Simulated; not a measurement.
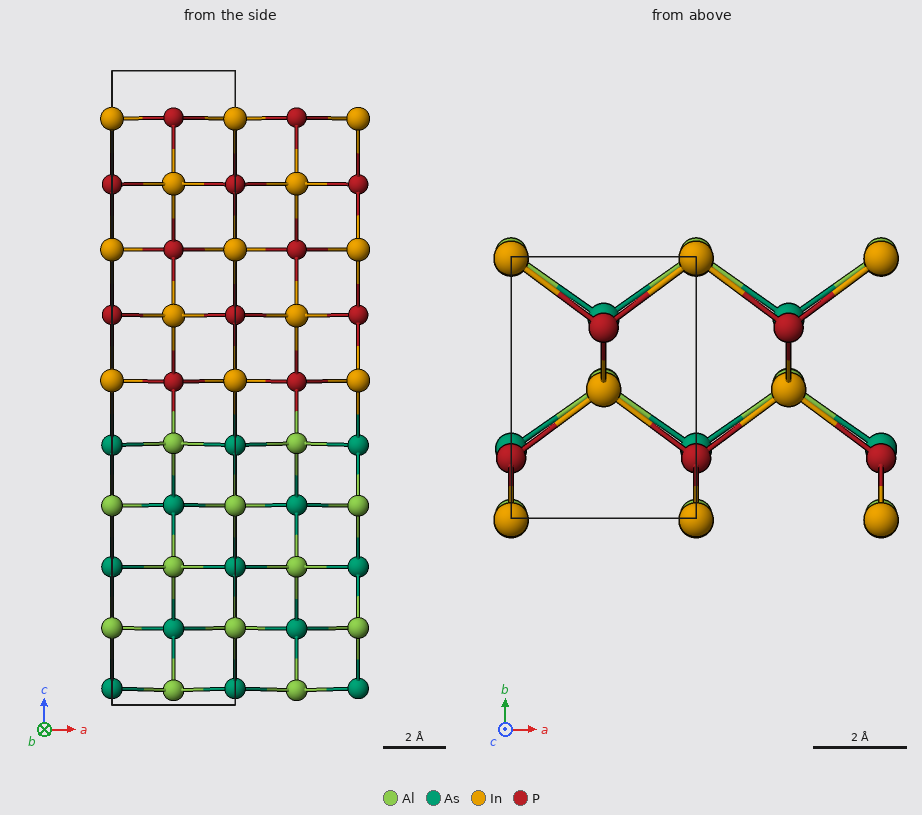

A ball-and-stick picture of a periodic stack of two materials, seen from the side and from above; the box is the simulation cell in a reduced setting, and 2×1 cells are drawn in the plane (a layer on the cell's face shows at both ends).

Question: Describe the two parts of the stack.

Answer: AlAs (1 1 0) (F-43m, 10 atoms) and InP (1 1 0) (F-43m, 10 atoms).

Question: Give the in-plane cell and the period of the stack.

Answer: The in-plane vectors are 4.01 and 5.67 Å long, those of AlAs, to which InP is strained; the stack repeats after 20.7 Å.

The atoms and the stacking vector were relaxed with DFT PBEsol, scalar-relativistic, plane waves, PAW, the in-plane cell held. The two parents, named as they started, are listed structures, not always the stable forms, and thin layers can change their stacking on relaxation.

A run of the PBEsol cell relaxation behind this (20 atoms in its input) needed 17 min (wall time) on 2 threads of AMD EPYC 7R32 (Zen 2), with a peak memory of 2.4 GiB. The host was shared with other jobs. The program was a development build.
